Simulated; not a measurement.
# Density-of-states calculation of EuGe3Rh

- system: EuGe3Rh (5 atoms in the cell)
- method: DFT PBE+U, scalar-relativistic, plane waves, PAW, Ueff = 1 eV on Eu f, spin-polarised

The structure derives from a Materials Project entry. Figures and captions count atoms from 1; the log counts them from 0 in places.

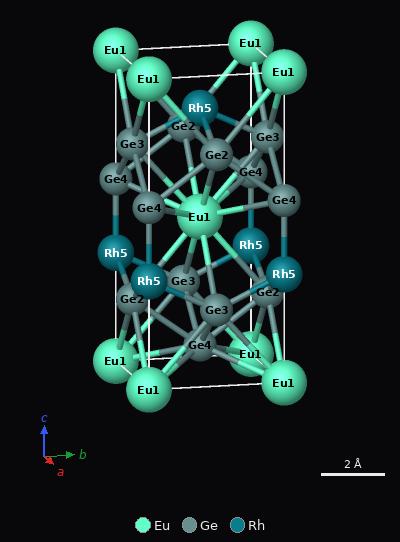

Figure 1. The input geometry (ball-and-stick view of the cell 2 times as large as that of the calculation, set on its symmetry axes, seen slightly off an axis; atoms are numbered from 1 in the order of the input). An atom can appear more than once, as a periodic image.

Input file:
```yaml
crystal:
  lattice:
    - [-2.2316224136, 2.2316224136, 5.0980095055]
    - [2.2316224136, -2.2316224136, 5.0980095055]
    - [2.2316224136, 2.2316224136, -5.0980095055]
  atoms:
    - { symbol: Eu, position: [-0.0001826711, -0.0001826711, 0.0], spin: 7.6 }
    - { symbol: Ge, position: [0.2451886859, 0.7451886859, 0.5] }
    - { symbol: Ge, position: [0.7451886859, 0.2451886859, 0.5] }
    - { symbol: Ge, position: [0.5865055308, 0.5865055308, 0.0] }
    - { symbol: Rh, position: [0.3490997785, 0.3490997785, 0.0] }
basis:
  ecutwfc: 420
  ecutrho_ratio: 4
kpoints:
  mp_grid: { grid: [8, 8, 8] }
hamiltonian:
  xc: pbe
  hubbard: { sites: [{ species: Eu, l: f, u_eff: 1.0 }] }
scf:
  occupations: { method: gaussian, width: 0.05 }
  lower_state_search: "off"
output:
  forces: true
  stress: true
  eigenvalues: true
  populations: true
  hubbard: { sites: [{ species: Eu, l: f }] }
  dos: { projected: true, de: 0.02 }
magnetization:
  spin_polarized: true
checkpoint:
  read: start.run
  write: ck
  compress: false
  write_wavefunctions: false
  write_every: 100000
```

Launched with:
```bash
dft run input.yaml --threads 4 --pin off --max-ram 7168MiB --backend cpu --events-out ev --progress --plain --runs-dir out
```

What the program printed:
```
Warning: checkpoint.read: the saved state's DFT+U term is not this run's: site 0 `u_ev`: saved 6, current 1. As far as this difference goes, the run starts from the state. It converges under its own deck, and can end on the saved state's solution where another lies lower in energy: compare its result with that of a run that reads no state
Eu: projections on atomic orbitals take those of the free atom [Kr 4d10] 4f7 5s2 5p6 5d0 6s2, of charge +0.00 (hamiltonian.pseudopotentials.projection_atoms); the dataset's partial waves leave at most 1.0e-3 of an orbital's norm unspanned inside its sphere
Ge: projections on atomic orbitals take those of the free atom [Ar] 3d10 4s2 4p2, of charge +0.00 (hamiltonian.pseudopotentials.projection_atoms); the dataset's partial waves leave at most 1.2e-6 of an orbital's norm unspanned inside its sphere
Rh: projections on atomic orbitals take those of the free atom [Ar 3d10] 4s2 4p6 4d8 5s1, of charge +0.00 (hamiltonian.pseudopotentials.projection_atoms); the dataset's partial waves leave at most 8.9e-6 of an orbital's norm unspanned inside its sphere
Engine: dft, aarch64-unknown-linux-gnu
Pseudopotentials: kind: paw
Pseudopotential: Eu, paw, valence charge 17, recommended cutoff 420 eV (normal), Eu.paw
Pseudopotential: Ge, paw, valence charge 14, recommended cutoff 420 eV (normal), Ge.paw
Pseudopotential: Rh, paw, valence charge 17, recommended cutoff 420 eV (normal), Rh.paw
Functional definition: PBE
  parameter kappa = 0.804
  parameter beta = 0.06672455060314922
  exchange = pbe_x(kappa = kappa, mu = beta*pi^2/3)
  correlation = pbe_c(beta = beta)
Crystal: 5 atoms, lattice volume = 101.555 Å³
Basis set: ecut = 420 eV, 1993 PW (Γ), exchange–correlation on 90×90×90 points (8 copies of the dense FFT grid, shifted against one another)
Bands: 51, of which v1, the nominal top of the filled ones, is band 38 counted from 1 (37 counted from 0)
Symmetry: 8 space group operations
Space group: I4mm (ITA 107), of the structure as read, at distance tolerance 4.7e-5 Å
Magnetic group: BNS 107.227 (UNI 887), of the structure as read, at distance tolerance 4.7e-5 Å
k-points: 59 of 512 (time reversal used)
Non-local potential: Eu, projectors of the file, l = 0: 3, l = 1: 2, l = 2: 2, l = 3: 3
Non-local potential: Ge, projectors of the file, l = 0: 2, l = 1: 2, l = 2: 3, l = 3: 1
Non-local potential: Rh, projectors of the file, l = 0: 3, l = 1: 2, l = 2: 2, l = 3: 1
PAW form: soft (Blöchl's): semilocal exchange-correlation on the pseudo side does not see the compensation charge
PAW one-centre angular grid: Eu, 590 points (default); XC on 64 Gauss nodes
PAW one-centre angular grid: Ge, 590 points (default); XC on 64 Gauss nodes
PAW one-centre angular grid: Rh, 590 points (default); XC on 64 Gauss nodes
Initial density: read from a saved state, or passed on in memory by an earlier SCF of this step, an earlier step, the calling program or the single point that the run made first
Starting moments: Σ|m| = 7.6 μB on 1 of 5 sites; this step starts from the density that it was given
Initial wavefunctions: pseudopotential atomic-orbital guess
Functional: x = pbe(κ = 0.804, μ = 0.2195149727645171), c = pbe(β = 0.06672455060314922)
SCF iter   1: F=—  HF=-28057.994906 eV  |F-HF|=—  |Δ(HF+E_count)|=         —  Δρ=1.18e-1 (↑1.18e-1 ↓9.19e-3)  dr2=1.63e1  dr2_m=3.23e0  M=5.711 μB ∫|m|=5.924 μB  β_m=0.30  ethr=3.10e-3  ⟨swp⟩=6.5  Hψ=20520  notcnv=0
preconditioner: auto → Kerker (q_TF=auto, 2.600 Å⁻¹)  [metal: Δε(μ)=0.001 eV  Ē_g=18.535 eV  σ=0.050 eV  W_gap=0.02  n_scr=32 (ndim 8)  ℏωp=29.9 eV  f_vac=0.000  D(μ)=19.81/eV (n_scr^D=368)]
spin=Collinear: Kerker preconditioning applied to the charge; magnetization (m = ρ↑ − ρ↓) channel mixes plain (no charge-response kernel on spin).
SCF iter   2: F=—  HF=-28058.685010 eV  |F-HF|=—  |Δ(HF+E_count)|=   6.90e-1  Δρ=5.89e-2 (↑5.89e-2 ↓8.26e-3)  dr2=3.28e0  dr2_m=8.21e-1  M=7.019 μB ∫|m|=7.228 μB  β_m=0.25  ethr=3.10e-3  ⟨swp⟩=4.0  Hψ=14819  notcnv=0  defer=431
SCF iter   3: F=—  HF=-28057.714147 eV  |F-HF|=—  |Δ(HF+E_count)|=   9.71e-1  Δρ=3.58e-2 (↑3.58e-2 ↓3.94e-3)  dr2=1.14e0  dr2_m=3.12e-1  M=6.974 μB ∫|m|=7.185 μB  β_m=0.60  ethr=3.10e-3  ⟨swp⟩=3.0  Hψ=11426  notcnv=0  defer=464
SCF iter   4: F=—  HF=-28057.435245 eV  |F-HF|=—  |Δ(HF+E_count)|=   2.79e-1  Δρ=3.10e-3 (↑3.10e-3 ↓9.97e-4)  dr2=2.00e-2  dr2_m=1.90e-3  M=6.792 μB ∫|m|=6.967 μB  β_m=0.55  ethr=1.49e-3  ⟨swp⟩=3.2  Hψ=12684  notcnv=0  defer=600
SCF iter   5: F=—  HF=-28057.433626 eV  |F-HF|=—  |Δ(HF+E_count)|=   1.62e-3  Δρ=1.49e-3 (↑1.49e-3 ↓4.81e-4)  dr2=1.57e-3  dr2_m=5.75e-4  M=6.825 μB ∫|m|=7.008 μB  β_m=0.67  ethr=2.63e-5  ⟨swp⟩=2.2  Hψ=6788  notcnv=0  defer=606
SCF iter   6: F=—  HF=-28057.434549 eV  |F-HF|=—  |Δ(HF+E_count)|=   9.23e-4  Δρ=2.75e-3 (↑2.75e-3 ↓2.32e-4)  dr2=7.38e-3  dr2_m=1.74e-3  M=6.840 μB ∫|m|=7.026 μB  β_m=0.67  ethr=2.07e-6  ⟨swp⟩=2.3  Hψ=10175  notcnv=0  defer=606
SCF iter   7: F=—  HF=-28057.434180 eV  |F-HF|=—  |Δ(HF+E_count)|=   3.69e-4  Δρ=1.63e-3 (↑1.63e-3 ↓1.20e-4)  dr2=2.71e-3  dr2_m=6.06e-4  M=6.834 μB ∫|m|=7.019 μB  β_m=0.82  ethr=2.07e-6  ⟨swp⟩=2.1  Hψ=6121  notcnv=0  defer=606
SCF iter   8: F=—  HF=-28057.433972 eV  |F-HF|=—  |Δ(HF+E_count)|=   2.08e-4  Δρ=5.10e-4 (↑5.10e-4 ↓5.04e-5)  dr2=2.99e-4  dr2_m=6.01e-5  M=6.828 μB ∫|m|=7.012 μB  β_m=0.78  ethr=2.07e-6  ⟨swp⟩=2.0  Hψ=6059  notcnv=0  defer=606
SCF iter   9: F=—  HF=-28057.433951 eV  |F-HF|=—  |Δ(HF+E_count)|=   2.11e-5  Δρ=1.34e-4 (↑1.34e-4 ↓1.75e-5)  dr2=2.17e-5  dr2_m=4.30e-6  M=6.825 μB ∫|m|=7.009 μB  β_m=0.81  ethr=3.94e-7  ⟨swp⟩=1.3  Hψ=5452  notcnv=0  defer=606
SCF iter  10: F=—  HF=-28057.434071 eV  |F-HF|=—  |Δ(HF+E_count)|=   1.20e-4  Δρ=1.73e-5 (↑1.73e-5 ↓4.01e-6)  dr2=3.72e-7  dr2_m=7.35e-8  M=6.825 μB ∫|m|=7.008 μB  β_m=0.71  ethr=2.85e-8  ⟨swp⟩=1.3  Hψ=5947  notcnv=0  defer=606
iter 11 met the thresholds in force, and the SCF goes on: an eigenvalue changes by 1.39 meV, over its tolerance of 0.50 meV (output.eigenvalues, Limitations)
SCF iter  11: F=-28057.434071 eV  HF=-28057.434071 eV  |F-HF|=6.10e-8  |Δ(HF+E_count)|=   1.69e-8  Δρ=7.76e-6 (↑7.76e-6 ↓2.06e-6)  dr2=7.96e-8  dr2_m=1.58e-8  M=6.824 μB ∫|m|=7.008 μB  β_m=0.81  ethr=1.32e-10  ⟨swp⟩=11.8  Hψ=29417  notcnv=0
iter 12 met the thresholds in force, and the SCF goes on: an eigenvalue changes by 0.53 meV, over its tolerance of 0.50 meV (output.eigenvalues, Limitations)
SCF iter  12: F=-28057.434071 eV  HF=-28057.434071 eV  |F-HF|=8.06e-9  |Δ(HF+E_count)|=   1.13e-9  Δρ=2.39e-6 (↑2.39e-6 ↓6.69e-7)  dr2=1.03e-8  dr2_m=1.12e-9  M=6.824 μB ∫|m|=7.008 μB  β_m=1.00  ethr=1.05e-10  ⟨swp⟩=2.7  Hψ=17896  notcnv=0
Mixer restart at iter 12: flushing history
SCF iter  13: F=-28057.434070 eV  HF=-28057.434071 eV  |F-HF|=1.05e-6  |Δ(HF+E_count)|=   8.34e-8  Δρ=2.66e-5 (↑2.66e-5 ↓3.22e-6)  dr2=9.83e-7  dr2_m=1.53e-7  M=6.824 μB ∫|m|=7.008 μB  β_m=1.00  ethr=1.35e-11  ⟨swp⟩=2.2  Hψ=9452  notcnv=0  κ⁻¹=1.0e0(r=1)
SCF iter  14: F=-28057.434071 eV  HF=-28057.434071 eV  |F-HF|=4.55e-9  |Δ(HF+E_count)|=   8.30e-8  Δρ=1.07e-6 (↑1.07e-6 ↓7.28e-7)  dr2=4.97e-9  dr2_m=1.11e-10  M=6.824 μB ∫|m|=7.008 μB  ethr=1.35e-11  ⟨swp⟩=2.7  Hψ=19867  notcnv=0
SCF 1 converged in 14 iterations: F = -28057.434071 eV  dr2 = 4.97e-9
  greatest PAW one-centre occupation: 1.000 electrons in one spin orbital (limit 2), on the Rh atom at site 4 (counted from 0), in its partial waves of l = 0
```

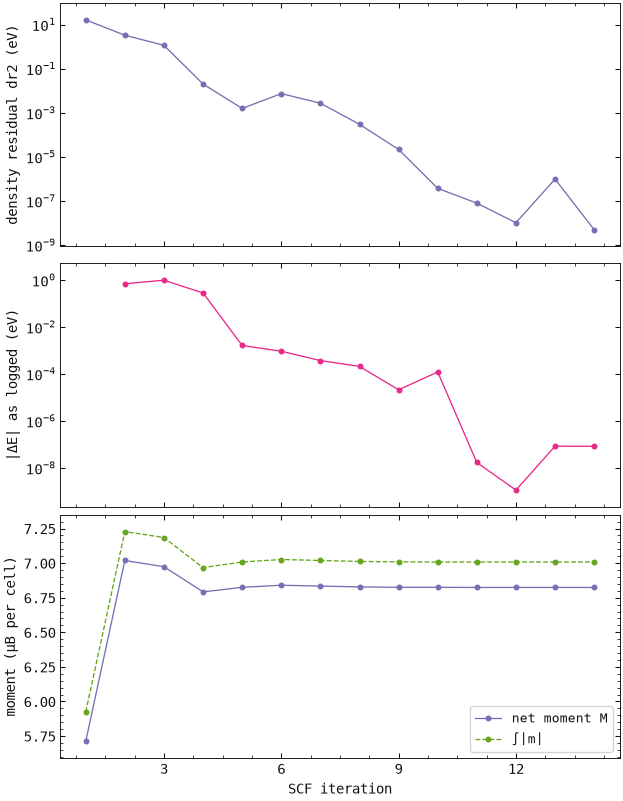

Figure 2. Convergence of the self-consistent field: density residual dr2, size of the energy change and magnetic moment against the SCF iteration. The residual falls unevenly and jumps up by a factor of two or more 2 times on the way down. The net moment goes from 5.7 to 6.8 μB per cell.

```
SCF converged after 14 iterations
an eigenvalue changed by more than its tolerance at an iteration that met the thresholds in force, so the SCF went on 2 times, its first undamped step at iteration 12: the last check found none over its tolerance
Magnetization: 6.8244 μB (41.4122 up, 34.5878 down)
Absolute magnetization: 7.0068 μB (∫|ρ↑−ρ↓|, with the PAW one-centre terms)
Spin contamination: 0.1123 ħ² per cell (⟨S²⟩ above its minimum at these occupations)
Per-site moments (μB) at R_I (Å): [(6.759220268588659, 1.351937610581889), (-0.01094513729933161, 1.0190198954448981), (-0.010945137299331489, 1.0190198954448981), (-0.01049097197333451, 0.9984948450557672), (-0.03069269312375182, 0.9984948450557672)]
Free energy (F): -28057.434071 eV
Harris-Foulkes:  -28057.434071 eV  (|F-HF|=4.55e-9)
Internal energy: -28057.431916 eV  (E = F + TS)
E sigma→0 (E₀):  -28057.432993 eV
Entropy (-TS):   -0.002155 eV (-0.431 meV/atom)
Fermi energy:    12.792610 eV
--- Per-component energies (eV) ---
  E_band       = -479.674343
  E_kinetic    = 1262.441440
  E_local      = -10568.816384  (includes V_loc(G=0)·N_el)
  E_nonlocal   = 2076.614146
  E_hartree    = 4427.983357
  E_xc         = -628.618881
  E_vxc        = -678.898193  (∫ρ·V_xc dr)
  E_hubbard    = 0.107275  (on-site DFT+U / exact-exchange correction)
  E_vhub       = -3.198551  (the Hubbard potential's part of the band-sum identity)
  E_paw        = -16029.726025  (= ΣΔE_a)
  E_vpaw       = -1423.787039  (= ΣTr[D̂ρ^β])
  E_aug_tail   = 0.001914  (compensation charges beyond the density's cutoff)
  E_ewald      = -8597.418757
  E_smearing   = -0.002155  (= −TS)
  E_closure    = -0.000000  (closes the sum)
  Σ components = -28057.434071   (vs F -28057.434071, Δ=0.00e0)
--- Forces (eV/Å), atoms counted from 1 ---
  atom   1  Eu     0.00000000    -0.00000000     0.09765782
  atom   2  Ge    -0.00000000     0.00000000    -0.01000029
  atom   3  Ge     0.00000000    -0.00000000    -0.01000029
  atom   4  Ge    -0.00000000     0.00000000    -0.05834603
  atom   5  Rh     0.00000000    -0.00000000    -0.01932465
  max |Σ_I F_I| component: 1.34e-5 eV/Å
--- Stress (GPa, compression-positive) ---
       -1.030234       0.000000      -0.000000
        0.000000      -1.030234      -0.000000
       -0.000000      -0.000000      -1.435066
  P = ⅓ Tr σ = -1.1652 GPa (-11.652 kbar)
--- Band table (eV; the first three rows and the last of 118) ---
  k-point 0 ↑: bands = ["-65.4623", "-33.3988", "-33.3988", "-33.3926", "-28.1515", "-11.6574", "-11.6488", "-11.6292", "-11.6292", "-11.6209", "-11.5545", "-11.5491", "-11.5458", "-11.5344", "-11.5244", "-11.5244", "-11.4863", "-11.4828", "-11.4744", "-11.4744", "-6.9669", "-6.8853", "-6.8853", "1.2386", "5.8726", "5.9897", "8.5596", "8.5596", "9.5145", "10.3169", "10.5054", "10.6474", "11.6754", "11.6754", "12.2399", "12.2399", "12.3679", "12.3679", "12.4245", "12.4590", "12.4952", "13.7162", "13.7162", "14.0916", "14.1598", "16.2389", "17.1318", "17.1318", "17.2452", "17.6787", "18.2200"]
  k-point 1 ↑: bands = ["-65.4623", "-33.3990", "-33.3990", "-33.3925", "-28.1509", "-11.6567", "-11.6418", "-11.6305", "-11.6254", "-11.6239", "-11.5564", "-11.5497", "-11.5436", "-11.5417", "-11.5243", "-11.5208", "-11.4882", "-11.4851", "-11.4753", "-11.4741", "-6.9641", "-6.8980", "-6.8952", "1.4699", "5.5909", "5.8575", "8.3246", "8.7174", "9.7666", "10.2991", "10.5544", "10.7094", "11.7848", "11.8874", "12.0031", "12.1976", "12.3620", "12.3685", "12.4531", "12.4698", "12.5280", "12.7387", "12.9694", "14.6112", "15.2426", "15.8279", "16.7116", "17.0677", "17.4555", "18.2364", "18.2383"]
  k-point 2 ↑: bands = ["-65.4623", "-33.3995", "-33.3994", "-33.3922", "-28.1496", "-11.6545", "-11.6355", "-11.6292", "-11.6241", "-11.6186", "-11.5742", "-11.5545", "-11.5381", "-11.5361", "-11.5237", "-11.5175", "-11.4918", "-11.4894", "-11.4785", "-11.4745", "-6.9580", "-6.9252", "-6.9193", "2.1201", "4.9165", "5.6634", "8.1523", "9.0163", "9.6092", "9.9311", "10.4404", "11.0777", "11.2349", "11.4759", "11.8918", "12.3396", "12.3734", "12.3799", "12.4296", "12.4607", "12.4731", "12.5085", "13.7549", "14.6452", "15.5239", "16.4843", "16.9297", "17.0721", "17.4489", "18.0496", "18.6479"]
  k-point 58 ↓: bands = ["-65.4857", "-33.4225", "-33.4225", "-33.4188", "-25.1022", "-11.6610", "-11.6509", "-11.6333", "-11.6333", "-11.6231", "-11.5600", "-11.5513", "-11.5448", "-11.5372", "-11.5274", "-11.5274", "-11.4914", "-11.4856", "-11.4768", "-11.4768", "-4.7763", "-4.6217", "-4.6217", "1.8370", "4.7664", "5.8243", "8.9911", "8.9911", "9.0106", "10.5370", "10.7326", "10.7326", "11.1055", "12.7308", "14.7994", "14.7994", "15.0925", "15.1022", "16.0941", "16.1242", "16.3915", "16.3915", "16.8494", "17.5372", "17.5372", "17.5959", "18.0471", "18.1680", "18.1680", "18.4270", "18.9760"]
Occupation matrices written to [file]
--- Löwdin populations: 5 sites ---
  site symbol       q [e]    m [muB]
     0     Eu     16.9465     6.9259
     1     Ge     14.0120    -0.0204
     2     Ge     14.0120    -0.0204
     3     Ge     14.0315    -0.0298
     4     Rh     16.8372    -0.0331
  spilling = 0.002117 (of n_electrons = 76.000000)
--- Occupation matrices: 1 shell (run DFT+U table (all-electron-ortho-atomic); ε = 6.56e-4) ---
  Eu0 f_4F: site group C4v (4mm)
  Eu0 f_4F up     Tr n = 6.8024  λ = 0.950 0.966 0.966 0.967 0.972 0.991 0.991  [z3 1.00 A1(1.00) | 2× x(x2-3y2) 0.38 E(1.00) | xyz 1.00 B2(1.00) | z(x2-y2) 1.00 B1(1.00) | 2× xz2 0.38 E(1.00)]
  Eu0 f_4F dn     Tr n = 0.0238  λ = 0.002 0.002 0.003 0.004 0.004 0.004 0.005  [2× xz2 0.36 E(1.00) | 4× z3 0.25 E(0.50) | z(x2-y2) 1.00 B1(1.00)]
  Tr n, λ and their labels are of the run-group-symmetrised matrices; stabiliser: 8 of 16 elements of G0×{1,Θ} (closed), max defect 3.9e-15 at τ = 1.4e-4
```

File populations.tsv:
```
# site	symbol	l	j	q_up	q_dn
# orbitals = lowdin
# n_electrons = 76.000000
# spilling = 0.002117
# projection_atom_Eu: [Kr 4d10] 4f7 5s2 5p6 5d0 6s2
# projection_atom_Ge: [Ar] 3d10 4s2 4p2
# projection_atom_Rh: [Ar 3d10] 4s2 4p6 4d8 5s1
0	Eu	0_5S	-	0.975669	0.979767
0	Eu	0_6S	-	0.196169	0.177022
0	Eu	1_5P	-	2.989824	2.984829
0	Eu	2_5D	-	0.963333	0.839954
0	Eu	3_4F	-	6.811232	0.028734
1	Ge	0_4S	-	0.722463	0.730859
1	Ge	1_4P	-	1.274416	1.286479
1	Ge	2_3D	-	4.998892	4.998853
2	Ge	0_4S	-	0.722463	0.730859
2	Ge	1_4P	-	1.274416	1.286479
2	Ge	2_3D	-	4.998892	4.998853
3	Ge	0_4S	-	0.705286	0.711201
3	Ge	1_4P	-	1.296860	1.320814
3	Ge	2_3D	-	4.998693	4.998617
4	Rh	0_4S	-	0.989320	0.989231
4	Rh	0_5S	-	0.239006	0.242880
4	Rh	1_4P	-	2.991037	2.990721
4	Rh	2_4D	-	4.182667	4.212340
```

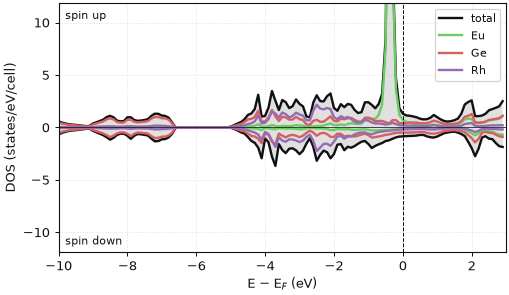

Figure 3. Density of states (projected on Löwdin-orthogonalised atomic shells), with energies from the Fermi level. There are states at the Fermi level: a metal at this level of theory.

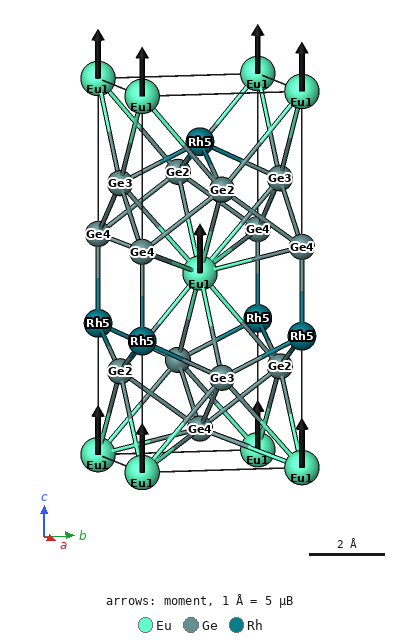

Figure 4. Magnetic moments of the sites as black arrows (ball-and-stick view of the cell 2 times as large as that of the calculation, set on its symmetry axes, seen slightly off an axis; atoms are numbered from 1 in the order of the input); small moments hardly show. The run is collinear, so the axis drawn is arbitrary. Site moments: Eu1 (6.76 μB). They are counted near the atoms and needn't add up to the moment of the cell.

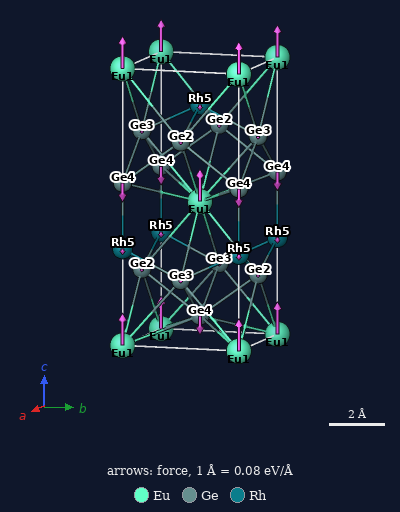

Figure 5. Forces on the atoms as pink arrows (ball-and-stick view of the cell 2 times as large as that of the calculation, set on its symmetry axes, seen slightly off an axis; atoms are numbered from 1 in the order of the input). The largest act on Eu1 (0.10 eV/Å); Ge4 (0.06 eV/Å). The geometry is not a stationary point of this energy.

Summary:

```csv
quantity,value
outcome,converged
space group (tolerance 0.01 Å),I4mm (107)
electrons treated,76
free energy,−28057.4341 eV
Fermi energy,12.793 eV
gap on the k-point mesh,none (metallic)
net moment of the cell,6.82 μB
integrated absolute moment,7.01 μB
pressure,−1.17 GPa
largest force (length of the vector),0.098 eV/Å
hardware,"4 threads of Arm Neoverse V2, 24 GiB of memory available, shared host"
wall time,33 s (CPU time 2.1 min)
peak memory,0.92 GiB
```

Remarks:

DFT+U on an f shell has many self-consistent states, and spin–orbit coupling is left out here.
